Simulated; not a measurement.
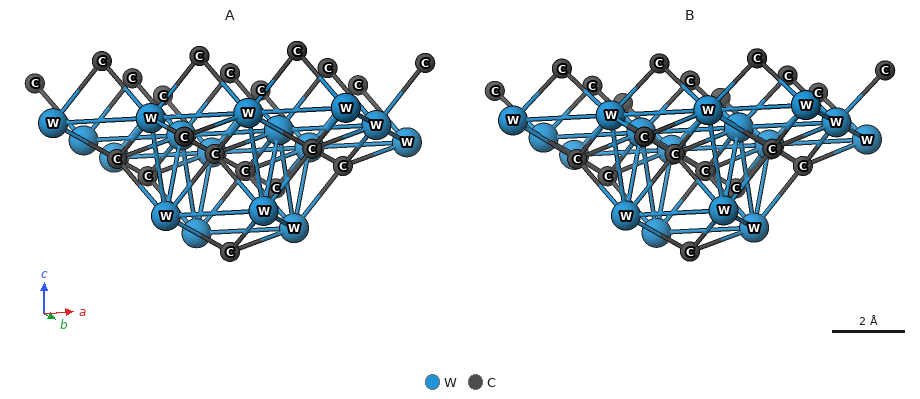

Two geometries of a slab of composition WC (cut from the P-6m2 phase), drawn at one scale. One is the start of a relaxation, the other its converged end. A ball-and-stick model of the atoms within 5.8 Å of the atom that moves most (axes of the 2 × 3 repeat of the cell, outlined in the plane, without the vacuum), seen from a free direction.

Theory: DFT PBE, scalar-relativistic, plane waves, PAW. Settings: plane-wave cutoff 420 eV; k-point mesh 12 × 12 × 1; occupations gaussian; smearing width 0.1 eV; no spin polarisation; dipole correction; atoms relaxed in a fixed cell; force threshold 0.02 eV/Å; at most 60 steps.

**Which one is relaxed?**

Structure B is the relaxed one. Case: (1 0 0) slab, atoms relaxed. The slab is the (1 0 0) face of WC. After 3 accepted moves (5 points after the start) the energy has fallen by 0.520 eV per cell of the calculation. The largest force component goes from 2.8 to 0.017 eV/Å. The line search rejected the trial step at point 2 of the run, counted from 0. 1 step only repeated the SCF at the same geometry. A C atom moves most relative to the structure's centre: 0.21 Å along the normal (−c). Largest moves by element: C 0.21 Å, W 0.08 Å. The cell doesn't change. Among the contacts that change: C–W 2.207 → 1.994 Å, W–W 2.922 → 2.979 Å, C–W 2.207 → 2.238 Å, C–W 2.207 → 2.198 Å. Among the angles between lasting bonds that change: W–C–W 80.3° → 91.1°, W–C–W 135.1° → 131.4°. Cost: 8.4 min on 1 thread of Arm Neoverse V1, with other jobs on the host, peak memory 0.69 GiB.
